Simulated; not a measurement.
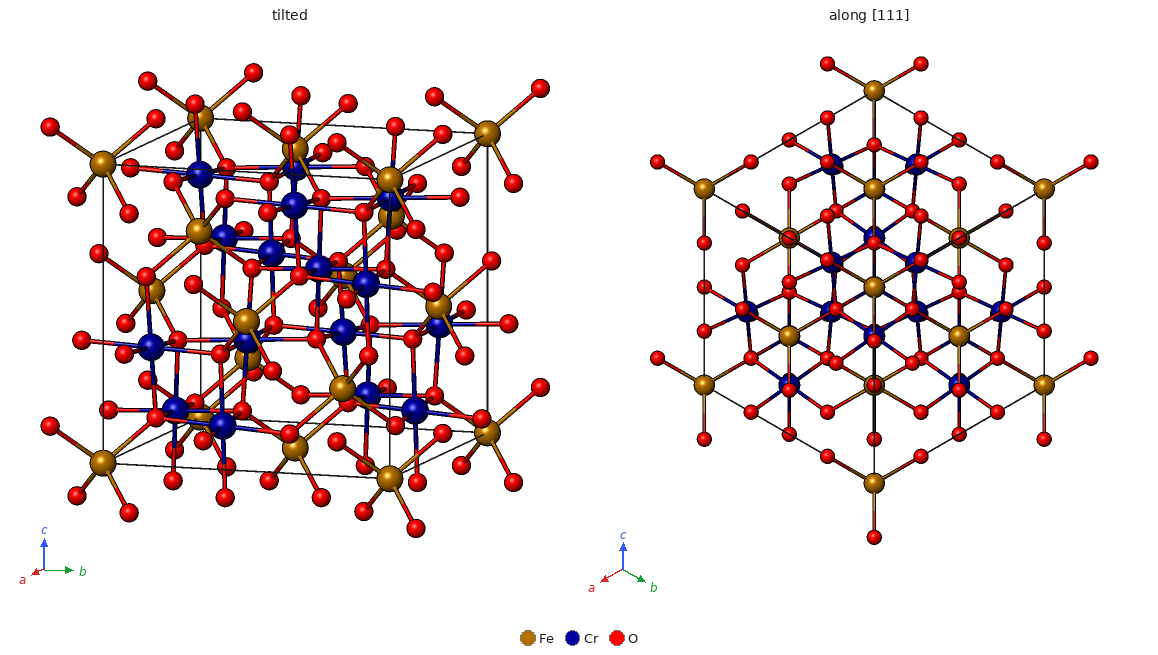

An orthographic ball-and-stick view of the structure, slightly off an axis and along [111]. One conventional unit cell is framed, with atoms on its boundary repeated. Some atoms of the next cells are drawn as well. Cell: a = 8.351 Å, b = 8.351 Å, c = 8.351 Å, α = 90.00°, β = 90.00°, γ = 90.00°.

Summary of the structure:

The solid is Cr2FeO4. It is face-centred cubic, space group Fd-3m (No. 227). Its structure type: spinel. Cell content: 16 Cr, 8 Fe, 32 O, that is 8 formula units. The neighbours of Fe are four O in a tetrahedral arrangement at about 2.0 Å. Cr is linked to six O in a distorted octahedral arrangement at about 2.0 Å. O bonds to three Cr and one Fe in a distorted tetrahedral arrangement (about 2.0 Å to Cr, 2.0 Å to Fe). Some metal-metal contacts may not be counted. The bonds build a three-dimensional framework.

The model is a structure as deposited in the Crystallography Open Database, scaled to 99.1 % of the listed volume; its atoms and cell weren't optimised. It went into a calculation with the program.

At this level of theory the cell isn't at rest (compressed, at 10 GPa), so its distances can differ from those at equilibrium, the more so the softer the solid.

The run behind this (14 atoms in its input) took 2 min (wall time) on 2 threads (processor not recorded). The program was a development build.
